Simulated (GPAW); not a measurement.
# Sn (P-1) in GPAW: reference runs

How does Sn come out in PBE? The cell is run as given.

All numbers are computed with GPAW 26.7.0; they aren't measurements. Logs are shortened: lines on timing, memory, paths and dates and some standing lists are left out, and cuts for length are marked. The log counts tension as positive stress, the text compression.

**1. The cell of the first run**

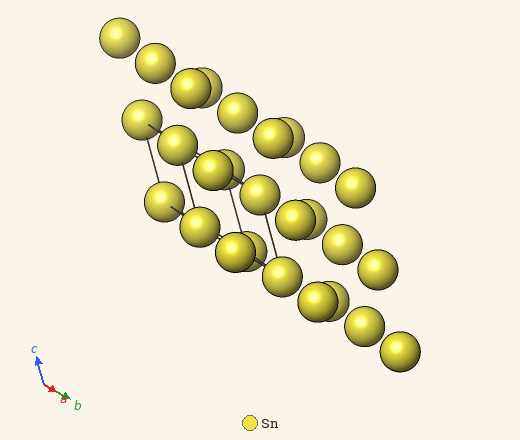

The structure, seen slightly off an axis (tin yellow).

This isn't the form of Sn at room conditions, which is tetragonal (white tin).

**2. Single point, PBE (cell sheared at random, sigma 0.06, atoms nudged by 0.01 Å)**

run.py

```python
from ase import Atoms
from ase.dft.bandgap import bandgap
from ase.io import write
from ase.units import Bohr, GPa
from gpaw import GPAW, PW
from gpaw.elf import elf_from_dft_calculation

atoms = Atoms(['Sn'],
              cell=[[-1.66131634, 1.72930595, 3.21890846],
                    [1.63551276, -1.26715511, 2.95268532],
                    [1.60334079, 1.20917956, -2.9667635]],
              scaled_positions=[[0.0, 0.0, 0.0]],
              pbc=True)

calc = GPAW(mode=PW(600),
            xc='PBE',
            kpts={'size': (9, 9, 12), 'gamma': True},
            occupations={'name': 'fermi-dirac', 'width': 0.05},
            nbands=14,
            convergence={'density': 1e-05, 'energy': 1e-05},
            maxiter=150,
            txt='gpaw.txt')
atoms.calc = calc
energy = atoms.get_potential_energy()
forces = atoms.get_forces()
stress = atoms.get_stress()
calc.write('gs.gpw')
write('result.traj', atoms)
print(f'Energy: {energy:.6f} eV')
print('Forces (eV/A):')
print(forces.round(4))
print('Stress (GPa):', (stress / GPa).round(3))
print('Fermi level:', round(calc.get_fermi_level(), 4), 'eV')
print(f'Gap: {bandgap(calc)[0]:.4f} eV, direct: {bandgap(calc, direct=True)[0]:.4f} eV')

# fields on the real-space grid
write('density.cube', atoms, data=calc.get_pseudo_density() * Bohr**3)
write('potential.cube', atoms, data=calc.get_electrostatic_potential())
write('elf.cube', atoms, data=elf_from_dft_calculation(calc).data)
```

Potentials or basis: GPAW PAW data sets (gpaw-data 1.2.1), pw.

Run with:

```console
> OMP_NUM_THREADS=1 python run.py
```

gpaw.txt:

```text
__  _  _
 | _ |_)|_||  |
 |__||  | ||/\| - 26.7.0

Input parameters:
  mode=PW(ecut=600.0),
  convergence={'density': 1e-05, 'energy': 1e-05},
  kpts=MonkhorstPack(size=(9, 9, 12), gamma=True),
  maxiter=150,
  nbands=14,
  occupations=Occupations(name='fermi-dirac', width=0.05),
  xc=XC(name='PBE')

Diagonalizing LCAO Hamiltonian
Converting LCAO to pw mode

       Sn

Atoms  # Å, Bohr magnetons
|   | symbol |        x |        y |        z |    initial magnetic moments |
|---|--------|----------|----------|----------|-----------------------------|
| 0 |     Sn | 0.000000 | 0.000000 | 0.000000 | ( 0.0000,  0.0000,  0.0000) |

Unit cell  # Å
| periodic |         x |         y |         z |  lengths |     angles |
|----------|-----------|-----------|-----------|----------|------------|
|      yes | -1.661316 |  1.729306 |  3.218908 | 4.013956 | 126.427468 |
|      yes |  1.635513 | -1.267155 |  2.952685 | 3.605404 | 134.741853 |
|      yes |  1.603341 |  1.209180 | -2.966763 | 3.582527 |  71.483259 |

Number of symmetries: 2
Symmetry operations  # r_c * U_cc + t_c -> r_c
|   | kind |            matrix            |
|---|------|------------------------------|
| 0 |  E   |  1, 0, 0,  0, 1, 0,  0, 0, 1 |
| 1 |  i   | -1, 0, 0,  0,-1, 0,  0, 0,-1 |

BZ-sampling:
  Number of BZ points: 972
  Number of IBZ points: 487

  Monkhorst-Pack size: [9, 9, 12]
  Monkhorst-Pack shift: [0.0, 0.0, 0.041666666666666664]

K-points  # in reciprocal-cell coordinates
|     |                                coordinates |     weight |
|-----|--------------------------------------------|------------|
|   0 | (  0.00000000,   0.00000000,  -0.00000000) | 0.00102881 |
|   1 | (  0.00000000,   0.00000000,   0.08333333) | 0.00205761 |
|   2 | (  0.00000000,   0.00000000,   0.16666667) | 0.00205761 |
|   3 | (  0.00000000,   0.00000000,   0.25000000) | 0.00205761 |
|   4 | (  0.00000000,   0.00000000,   0.33333333) | 0.00205761 |
|   5 | (  0.00000000,   0.00000000,   0.41666667) | 0.00205761 |
|   6 | (  0.00000000,   0.00000000,   0.50000000) | 0.00102881 |
|   7 | (  0.00000000,   0.11111111,  -0.41666667) | 0.00205761 |
|   8 | (  0.00000000,   0.11111111,  -0.33333333) | 0.00205761 |
|   9 | (  0.00000000,   0.11111111,  -0.25000000) | 0.00205761 |
| ... |                                            |            |
| 486 | (  0.44444444,   0.44444444,   0.50000000) | 0.00205761 |

Plane wave coefficients: 988
Cutoff: 600.0 eV

Spin-components: 1 (collinear spins)
Bands:           14
Projectors:      6
Spin-degeneracy: 2
Datatype:        complex128

Parallelization:
  kpt:    1
  domain: 1
  band:   1

Density:
  Valence electrons: 14.0
  Components: 1
  Grid points: [24 21 21]
  Charge: 0.0  # |e|

Potential:
  Grid points: [24 21 21]

species:
  Sn:
    name:    Tin
    Z:       50.0
    valence: 14
    core:    36
    charge:  0.0  # [|e|]
    compensation charges:
      type: gauss
      rc: 0.38  # [Å]
      lmax: 2
    cutoffs:
      filter: 2.23  # [Å]
      core: 2.35  # [Å]
    projectors
    | kind |    occ | energy [eV] | rcut [Å] |
    |------|--------|-------------|----------|
    |   5s |  2.000 |     -10.538 |    1.201 |
    |   5p |  2.000 |      -3.696 |    1.270 |
    |   4d | 10.000 |     -25.845 |    1.185 |
    |    s |        |      16.674 |    1.201 |
    |    p |        |      23.515 |    1.270 |
    |    d |        |       1.367 |    1.185 |

    Using partial waves for Sn as LCAO basis

Reference energy: -168010.693307  # eV

eigensolver:
  PPCG
  Converge bands: occupied
  niter=2

density mixing:
  MSR1-Mixer
  Pratt-step length: 0.05
  Maximum mixing coefficient: 0.75
  Old densities: 10
  SVD Regularization: 0.005
  Good broyden scale: 1.0
  Trust region scale: 1.0
  Backstep threshold: 4.0
  History deletion threshold: 6.0
  Fourier metric: weight=20.0, sigma=0.015

occupation numbers:
  Fermi-Dirac:
    width: 0.0500  # eV

poisson solver:
  ecut: 4800.0  # eV

xc functional:
  name: PBE with 2 nearest neighbor stencil

convergence criteria:
- Maximum integral of absolute [dens]ity change: 1e-05 electrons / valence electron
- Maximum [total energy] change in last 3 cyles: 1e-05 eV / valence electron
- Maximum integral of absolute [eigenst]ate change: 4e-08 eV^2 / valence electron
maximum number of iterations: 150

SCF iterations
|iter     | |      energy | eigst |  dens |
|---------|-|-------------|-------|-------|
|iter:   1| |   -3.900837 | -0.18 |       |
|iter:   2| |   -3.900074 | -2.67 | -1.70 |
|iter:   3| |   -3.888573 | -2.72 | -1.73 |
|iter:   4| |   -3.888998 | -3.51 | -2.28 |
|iter:   5| |   -3.889117 | -4.41 | -2.90 |
|iter:   6| |   -3.889124c| -5.83 | -3.71 |
|iter:   7| |   -3.889125c| -7.15 | -4.32 |
|iter:   8| |   -3.889125c| -7.94c| -5.08c|

Converged in 8 steps
Energy contributions relative to reference atoms: (reference = -168010.693307)

Energy contributions:
  Kinetic:           3.871210
  Coulomb:          -3.906413
  Zero:              0.005202
  External:          0.000000
  Xc:               -3.856638
  Entropy:          -0.004972
  Spinorbit:         0.000000
  ----------------------------
  Free energy:      -3.891611
  Extrapolated:     -3.889125

dipole moment: (-5.339943, -5.657432, -10.848309)  # |e|*Ang

Fermi level: 6.470
Eigenvalues  # (at kpt = [0.000, 0.000, -0.000])
| band index |      eig [eV] | occ [0-2] |
|------------|---------------|-----------|
|          0 |       -15.302 |     2.000 |
|          1 |       -15.122 |     2.000 |
|          2 |       -15.035 |     2.000 |
|          3 |       -14.960 |     2.000 |
|          4 |       -14.895 |     2.000 |
|          5 |        -4.255 |     2.000 |
|          6 |        11.072 |     0.000 |
|          7 |        12.614 |     0.000 |
|          8 |        14.610 |     0.000 |
|          9 |        15.373 |     0.000 |
|         10 |        16.943 |     0.000 |
|         11 |        17.250 |     0.000 |
|         12 |        18.132 |     0.000 |
|         13 |        18.964 |     0.000 |

No gap
No difference between direct/indirect transitions

Forces  # eV/Ang
|       x |       y |       z |
|---------|---------|---------|
| 0.00000 | 0.00000 | 0.00000 |  # Sn   0

Stress tensor  # eV/Ang^3
|        x |         y |         z |
|----------|-----------|-----------|
| 0.015575 |  0.000168 |  0.000240 |
| 0.000168 | -0.034793 | -0.011021 |
| 0.000240 | -0.011021 |  0.020059 |

# Writing to gs.gpw (mode='')
```

Wall time 1.8 min (1 thread of Arm Neoverse V2, shared host); peak memory 0.32 GiB.

What came out:

```yaml
Free_energy: -3.8916 eV
Pressure: 0.0 GPa
Band_gap_on_the_k_mesh: none (metal or under the smearing width)
```

Stress tensor (GPa, compression positive):
```
-2.50 -0.03 -0.04
-0.03  5.57  1.77
-0.04  1.77 -3.21
```

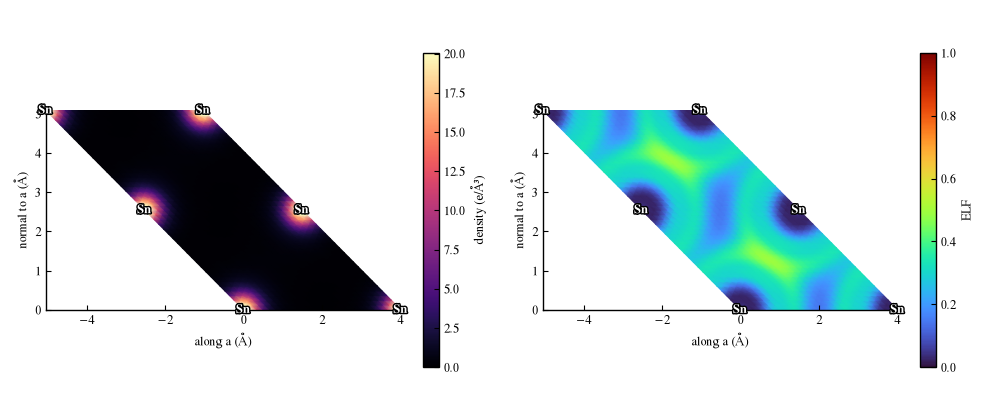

Density (left) and ELF (right) in the ac plane at y = 0.000 (fractional), which holds Sn. Only atoms in the plane are labelled; the density scale stops at 20.05 e/Å³. Both are smooth PAW fields of the valence electrons: close to the nuclei they are not physical.

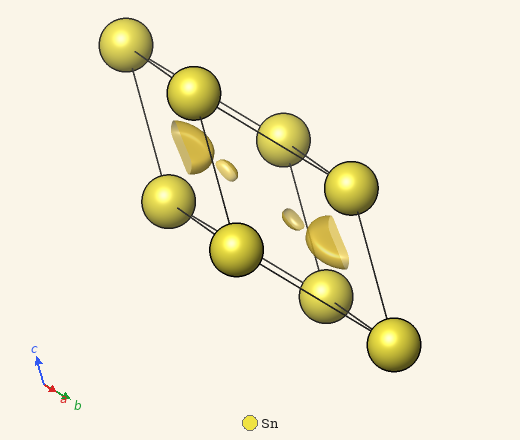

Surface of ELF = 0.43, just under the lower of the main maxima, in one cell; it is cut at the cell's faces.

The highest ELF values outside the cores: 0.49 on the Sn–Sn line, 1.5 Å from Sn.
